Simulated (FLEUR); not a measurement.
## AgI: 7 runs along one coordinate

System: AgI (2 atoms in the cell).
Method: Kohn-Sham DFT of a periodic cell, PBE, all-electron, no spin polarisation (FLEUR MaX-R8.1 (later development tree)).

The 7 runs differ only in the geometry, by an even scaling of the cell at fixed fractional positions. The structure derives from a Materials Project entry.

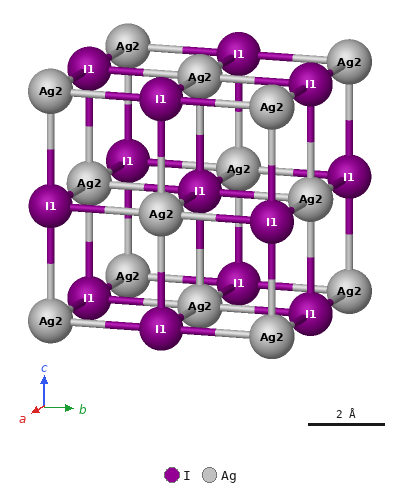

Figure 1. The structure of run 4 (ball-and-stick view of the cell 4 times as large as that of the calculation, set on its symmetry axes, seen slightly off an axis; atoms are numbered from 1 in the order of the input).

## Input of run 4
```
<?xml version="1.0" encoding="UTF-8" standalone="no"?>
<fleurInput fleurInputVersion="0.39">
   <comment>
      AgI                                                                                                 
   </comment>
   <calculationSetup>
      <cutoffs Kmax="3.8" Gmax="11.8" GmaxXC="11.8" numbands="0"/>
      <scfLoop itmax="60" minDistance="0.00001" maxIterBroyd="15" imix="Anderson" alpha="0.05" precondParam="0.0" spinf="2.0" sdNocoIR="T"/>
      <coreElectrons ctail="T" frcor="F" kcrel="0" coretail_lmax="0"/>
      <xcFunctional name="pbe" relativisticCorrections="F"/>
      <magnetism jspins="1"/>
      <soc l_soc="F" theta="0.0" phi="0.0" spav="F"/>
      <expertModes spex="0" secvar="F"/>
      <geometryOptimization l_f="T" forcealpha="1.0" forcemix="BFGS" epsdisp="0.0005" epsforce="0.0002"/>
      <ldaU l_linMix="F" mixParam="0.05" spinf="1.0"/>
   </calculationSetup>
   <cell>
      <bzIntegration valenceElectrons="42.0" mode="hist" fermiSmearingEnergy="0.00183747">
         <kPointListSelection listName="default-1"/>
         <!-- k-points included here -->
         <xi:include xmlns:xi="http://www.w3.org/2001/XInclude" href="kpts.xml"> </xi:include>
      </bzIntegration>
      <!-- symmetry operations included here -->
      <xi:include xmlns:xi="http://www.w3.org/2001/XInclude" href="sym.xml"> </xi:include>
      <bulkLattice scale="1.0">
         <bravaisMatrix>
            <row-1>    0.0000000000000000     5.8288602313286990     5.8288602313286990</row-1>
            <row-2>    5.8288602313286990     0.0000000000000000     5.8288602313286990</row-2>
            <row-3>    5.8288602313286990     5.8288602313286990     0.0000000000000000</row-3>
         </bravaisMatrix>
      </bulkLattice>
   </cell>
   <atomSpecies>
      <species name="Iodine (I)" element="I" atomicNumber="53">
         <mtSphere radius="2.48" gridPoints="847" logIncrement="0.015"/>
         <atomicCutoffs lmax="10" lnonsphr="8"/>
         <electronConfig flipSpins="F">
            <coreConfig>(1s1/2) (2s1/2) (2p1/2) (2p3/2) (3s1/2) (3p1/2) (3p3/2) (4s1/2) (3d3/2) (3d5/2)</coreConfig>
            <valenceConfig>(4p1/2) (4p3/2) (5s1/2) (4d3/2) (4d5/2) (5p1/2) (5p3/2)</valenceConfig>
            <stateOccupation state="(5p1/2)" spinUp="0.833333" spinDown="0.833333"/>
            <stateOccupation state="(5p3/2)" spinUp="1.666667" spinDown="1.666667"/>
         </electronConfig>
         <energyParameters s="5" p="5" d="5" f="4"/>
         <lo type="SCLO" l="1" n="4" eDeriv="0"/>
         <lo type="SCLO" l="1" n="4" eDeriv="1"/>
         <lo type="SCLO" l="2" n="4" eDeriv="0"/>
         <lo type="SCLO" l="2" n="4" eDeriv="1"/>
         <lo type="SCLO" l="0" n="5" eDeriv="2"/>
         <lo type="SCLO" l="3" n="4" eDeriv="2"/>
      </species>
      <species name="Silver (Ag)" element="Ag" atomicNumber="47">
         <mtSphere radius="2.66" gridPoints="879" logIncrement="0.015"/>
         <atomicCutoffs lmax="11" lnonsphr="8"/>
         <electronConfig flipSpins="F">
            <coreConfig>(1s1/2) (2s1/2) (2p1/2) (2p3/2) (3s1/2) (3p1/2) (3p3/2) (3d3/2) (3d5/2)</coreConfig>
            <valenceConfig>(4s1/2) (4p1/2) (4p3/2) (5s1/2) (4d3/2) (4d5/2)</valenceConfig>
            <stateOccupation state="(5s1/2)" spinUp="0.500000" spinDown="0.500000"/>
         </electronConfig>
         <energyParameters s="5" p="5" d="4" f="4"/>
         <lo type="SCLO" l="0" n="4" eDeriv="0"/>
         <lo type="SCLO" l="1" n="4" eDeriv="0"/>
         <lo type="SCLO" l="1" n="4" eDeriv="1"/>
         <lo type="SCLO" l="2" n="4" eDeriv="2"/>
         <lo type="SCLO" l="3" n="4" eDeriv="2"/>
      </species>
   </atomSpecies>
   <atomGroups>
      <atomGroup species="Iodine (I)">
         <relPos label="                   1">1.000/2.000 1.000/2.000 1.000/2.000</relPos>
         <force calculate="T" relaxXYZ="TTT"/>
      </atomGroup>
      <atomGroup species="Silver (Ag)">
         <relPos label="                   2">.0000000000 .0000000000 .0000000000</relPos>
         <force calculate="T" relaxXYZ="TTT"/>
      </atomGroup>
   </atomGroups>
   <output dos="F" band="F" slice="F">
      <checks vchk="F" cdinf="F"/>
      <bandDOS minEnergy="-.5*Htr" maxEnergy="0.5*Htr" sigma="0.015" storeEVData="T"/>
      <vacuumDOS vacdos="F" integ="F" star="F" nstars="0" locx1="0.0" locy1="0.0" locx2="0.0" locy2="0.0" nstm="0" tworkf="0.0"/>
      <unfoldingBand unfoldBand="F" supercellX="1" supercellY="1" supercellZ="1"/>
      <plotting iplot="0" polar="F">
         <plot TwoD="T" vec1="  1.0  0.0  0.0" vec2="  0.0  1.0  0.0" vec3="  0.0  0.0  1.0" zero="  0.0  0.0  0.0" file="plot"/>
      </plotting>
      <chargeDensitySlicing numkpt="0" minEigenval="0.0" maxEigenval="0.0" nnne="0" pallst="F"/>
      <specialOutput eonly="F"/>
      <moessbauerParams electricFieldGradient="T" isomerShift="T" coreHyperfine="T" valenceHyperfine="T"/>
      <magneticCircularDichroism mcd="F" energyLo="-10.0" energyUp="0.0"/>
   </output>
  <!-- We include the file relax.xml here to enable relaxations (see documentation) -->
  <xi:include xmlns:xi="http://www.w3.org/2001/XInclude" href="relax.xml"> <xi:fallback/> </xi:include>
</fleurInput>
```

Command:
```bash
inpgen -f crystal.txt -profile fastHighL; fleur_MPI
```

Lattice vectors (Å) and fractional positions of run 4:
```
   0.000000    3.084500    3.084500
   3.084500    0.000000    3.084500
   3.084500    3.084500    0.000000
I   0.500000  0.500000  0.500000
Ag  0.000000  0.000000  0.000000
```

Run 6 has the same physical settings and fractional positions; its lattice vectors (Å) are:
```
   0.000000    3.125090    3.125090
   3.125090    0.000000    3.125090
   3.125090    3.125090    0.000000
```

## Results, with one run withheld

| run | volume per atom (Å³) | free energy per atom, from the lowest run given (meV) | gap on the mesh (eV) |
| --- | --- | --- | --- |
| 1 | 27.586 | 10.69 | 0.57 |
| 2 | 28.173 | 4.17 | 0.63 |
| 3 | 28.759 | 0.65 | 0.68 |
| 4 | 29.346 | 0.00 | 0.73 |
| 5 | 29.933 | 1.85 | 0.78 |
| 6 | 30.520 | ? | ? |
| 7 | 31.107 | 11.68 | 0.88 |

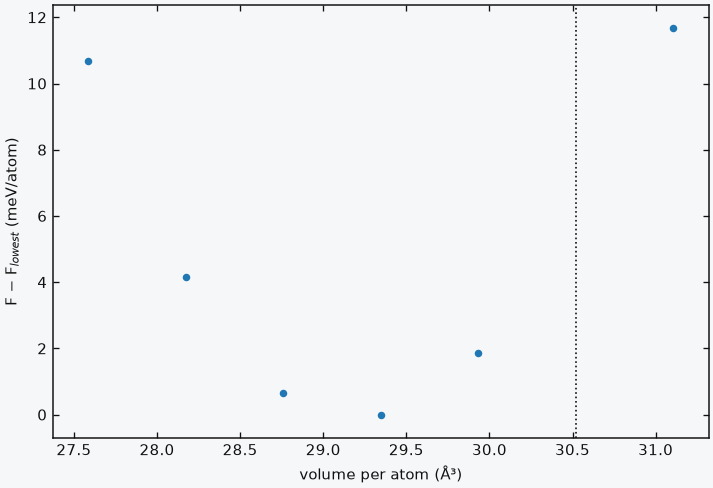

Figure 2. Free energy per atom of the runs given; the dotted line marks run 6.

Fit the runs given and predict run 6.

A cubic polynomial in V^(−2/3) (the Birch–Murnaghan form), fitted to the 6 runs given, misses them by at most 0.05 meV per atom. With x = V^(−2/3) − 0.10567 Å⁻², it reads F = −0.025052 + 272.1 x + 6.3611e+05 x² + 3.3385e+06 x³ (meV per atom). At run 6 it gives 5.79 meV per atom, and the run itself gives 5.96. The fit has its minimum at 29.201 Å³ per atom, where V d²F/dV² gives 34.4 GPa: the bulk modulus at this level, since symmetry fixes the shape and the positions. The gap on the mesh goes, without turning, from 0.57 eV in run 1 to 0.88 eV in run 7; run 6 has 0.83 eV. These are gaps of this functional on this mesh, which can miss the band edges; they aren't the measured gap.

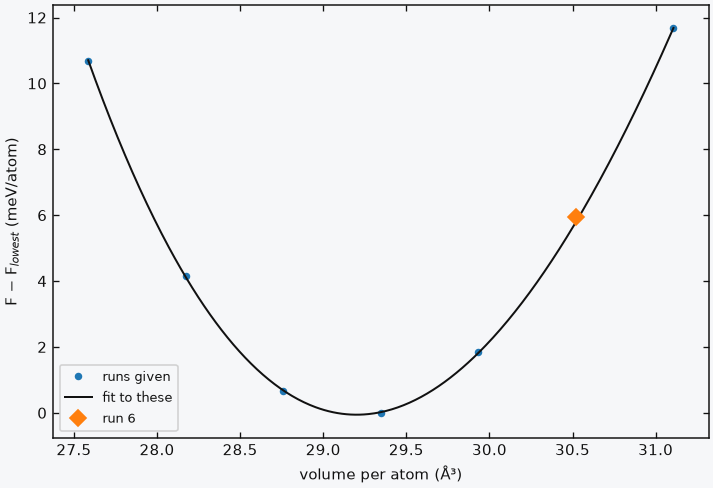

Figure 3. The fit and the withheld run.

## Output (run 6)
```
Welcome to FLEUR        (www.flapw.de)
      MaX-Release 8.1          (www.max-centre.eu)

 ========== k-point set info ==========
 Selected k-point list: default-1
 k-point list type: mesh
 8 x 8 x 8
 Number of k points: 29

 ------------Calculation Setup---------------------------
 Number of MPI-tasks      :            1
 Number of PE/node        :            1
 Number of OMP-threads    :            1
 Most efficient MPI parallelization for:
           1          29
 Additional eigenvalue parallelization possible
 Number of basis functions:          476
 Approximate size of matrices (H+S) per k-point:         0.003 GB
 --------------------------------------------------------

 Iteration:     1   Distance:       4.77671764 me/bohr^3

 Iteration:     2   Distance:       4.38697397 me/bohr^3

 Iteration:     3   Distance:       2.73596618 me/bohr^3

 Iteration:     4   Distance:       0.85307479 me/bohr^3

 Iteration:     5   Distance:       0.52296501 me/bohr^3

 Iteration:     6   Distance:       0.12170832 me/bohr^3

 Iteration:     7   Distance:       0.08282743 me/bohr^3

 Iteration:     8   Distance:       0.03095968 me/bohr^3

 Iteration:     9   Distance:       0.00339297 me/bohr^3

 Iteration:    10   Distance:       0.00331089 me/bohr^3

 Iteration:    11   Distance:       0.00038208 me/bohr^3

 Iteration:    12   Distance:       0.00020486 me/bohr^3

 Iteration:    13   Distance:       0.00006856 me/bohr^3

 Iteration:    14   Distance:       0.00001121 me/bohr^3

 Iteration:    15   Distance:       0.00001067 me/bohr^3

 Iteration:    16   Distance:       0.00000906 me/bohr^3

 ********************************************************************
 Run finished successfully
 Stop message:
   all done
 ********************************************************************
```

Wall times with 2 atoms in the input: PBE equation of state (6 runs), 37 to 47 s each; PBE single point, 68 s. They ran on one thread of Arm Neoverse V1. The times give a sense of scale, and aren't a controlled comparison. The hosts were shared with other jobs, which can slow a run.
